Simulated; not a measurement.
System: TiSi2, space group Fddd (No. 70), 6 atoms in the cell.

```cif
data_structure
_symmetry_space_group_name_H-M 'P 1'
_symmetry_Int_Tables_number 1
_cell_length_a 5.9510
_cell_length_b 4.9085
_cell_length_c 4.7831
_cell_angle_alpha 75.752
_cell_angle_beta 53.077
_cell_angle_gamma 51.171
_cell_volume 85.08
loop_
_atom_site_label
_atom_site_type_symbol
_atom_site_fract_x
_atom_site_fract_y
_atom_site_fract_z
_atom_site_occupancy
Ti1 Ti 0.75000 0.75000 0.75000 1
Ti2 Ti 0.50000 0.50000 0.50000 1
Si1 Si 0.08682 0.41318 0.08682 1
Si2 Si 0.41318 0.08682 0.41318 1
Si3 Si 0.16318 0.83682 0.16318 1
Si4 Si 0.83682 0.16318 0.83682 1
```

Computed with an electronic-structure code: DFT r2SCAN, scalar-relativistic, plane waves, PAW, no spin polarisation, 10×10×10 k mesh, 500 eV cutoff, Gaussian smearing of 0.1 eV.

What will the band structure and density of states look like? The path is Γ–Y–T–Z–Γ–Σ0|U0–T|Y–C0|A0–Z.

A metal: 4 bands cross the Fermi level along this path. Bands cross the Fermi level on Γ–Y, Z–Γ, Γ–Σ0 and U0–T, and not on Y–T, T–Z, Y–C0 and A0–Z. At Γ the nearest levels lie 0.97 eV below and 2.21 eV above the Fermi level. The density of states at the Fermi level is about 2.1 per eV and cell (mean within 0.25 eV), or 0.34 per atom.

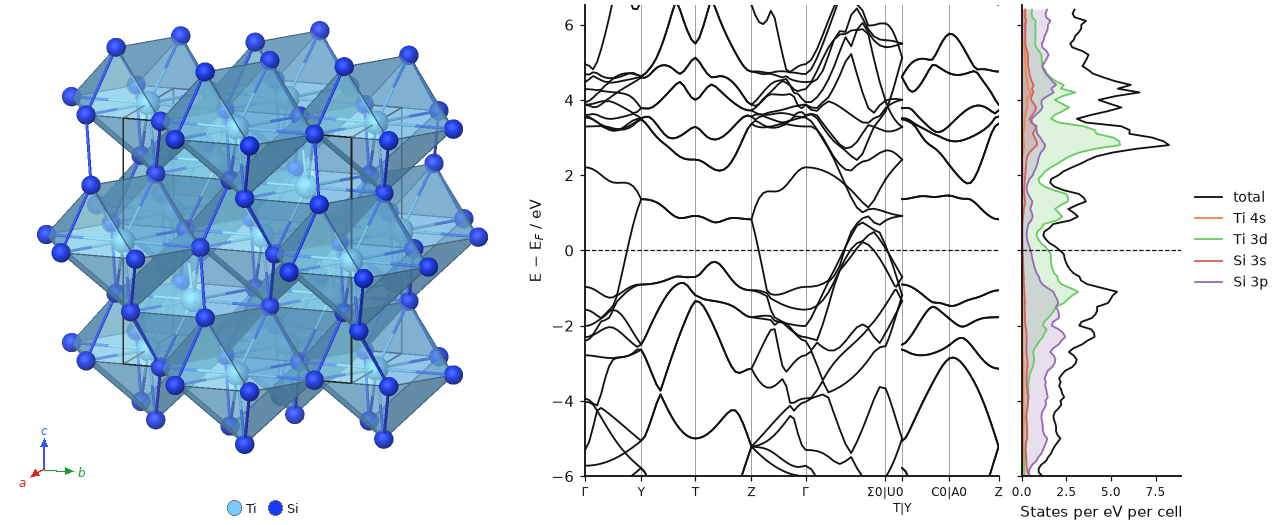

Band structure and density of states, beside the structure. Energies are counted from the Fermi level. The partial curves are projected on Löwdin-orthogonalised atomic shells.

The r2SCAN single point behind this (6 atoms in its input) took 2.2 min of wall time on 2 threads of Arm Neoverse V1, with a peak memory of 1.4 GiB. Command: `dft run input.yaml --threads 2 --pin off --max-ram 5120MiB --backend cpu --events-out ev --progress --plain --runs-dir out`. The host was shared, and the program was a development build.
